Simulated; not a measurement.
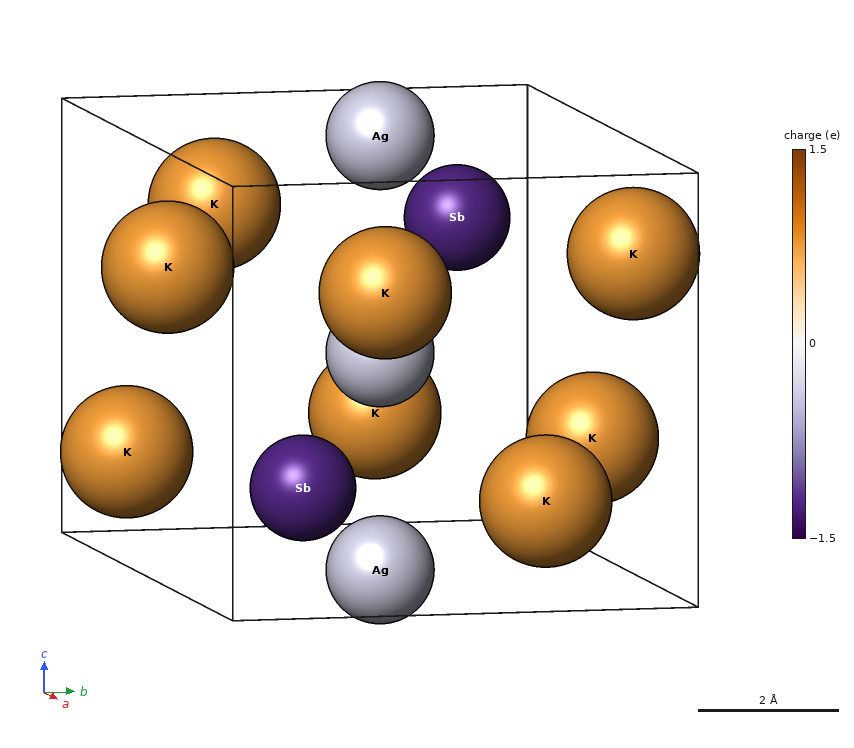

The structure above is drawn in spheres-only style and viewed slightly off an axis. The wireframe shows the simulation cell. The atoms of this K2AgSb cell are coloured by their Bader charge.

The numbers come from DFT, PAW plane waves, r2SCAN, using an energy cutoff of 500 eV, a 4×4×4 sampling of the Brillouin zone, Gaussian smearing of 0.041 eV, no spin polarisation.

**Interpret the colouring.**

Most positive: K; most negative: Sb. Charges: about K +0.8 e; Ag -0.3 e; Sb -1.2 e.

Its origin is a structure as deposited in the Crystallography Open Database, scaled to 103.8 % of the listed volume. The atoms were relaxed in a fixed cell with DFT, PAW plane waves, r2SCAN.

Cost: the run behind this (8 atoms in its input) took 3.4 min of wall time on 2 threads of Intel Xeon Platinum 8488C (Sapphire Rapids). The host was shared, and the program was a development build.
